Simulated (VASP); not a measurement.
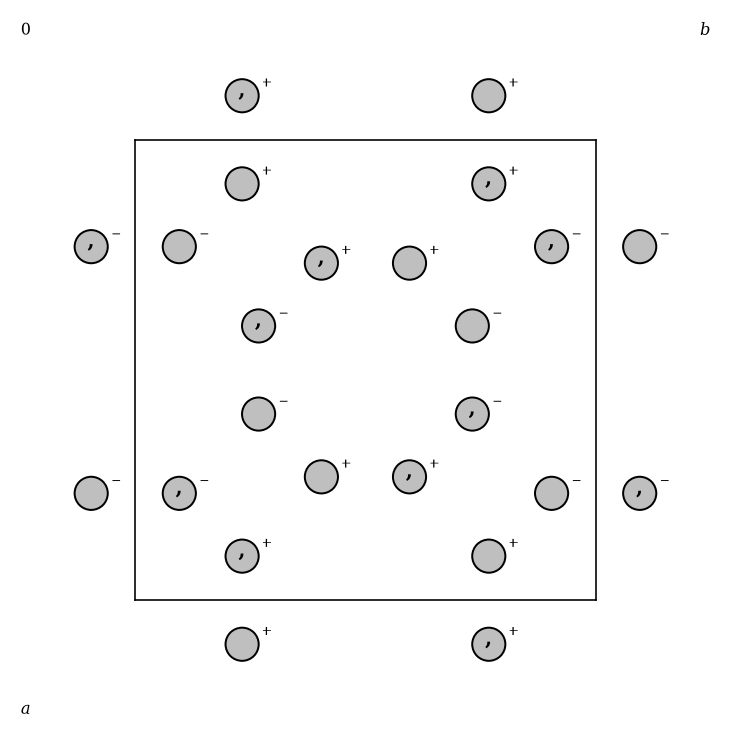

General positions of a space group, projected down c, computed from the operations of a computed or model structure of composition MnCrAs.

A circle is a general position, a comma marks the mirror image, + and − with a fraction give the height (along the projection axis: ½+ is ½ plus the coordinate, − is its negative), and a split circle stands for two positions above each other.

Which space group is it?

Answer. P4/nmm (No. 129, origin choice 1); primitive tetragonal, point group 4/mmm, 16 general positions a cell.

Write the general positions (in any order).

Answer. x, y, z; −y+1/2, x+1/2, z; −x, −y, z; y+1/2, −x+1/2, z; x+1/2, −y+1/2, −z; −y, −x, −z; −x+1/2, y+1/2, −z; y, x, −z; −x+1/2, −y+1/2, −z; y, −x, −z; x+1/2, y+1/2, −z; −y, x, −z; −x, y, z; y+1/2, x+1/2, z; x, −y, z; −y+1/2, −x+1/2, z

Timing: the BLYP+D4 cell relaxation behind this (6 atoms in its input) needed 62 min of wall time on one MPI rank of Intel Xeon 6975P-C (Granite Rapids). Launch command: `mpirun -np 1 vasp_std > vasp.out`. The host was shared with other jobs, which can slow a run.
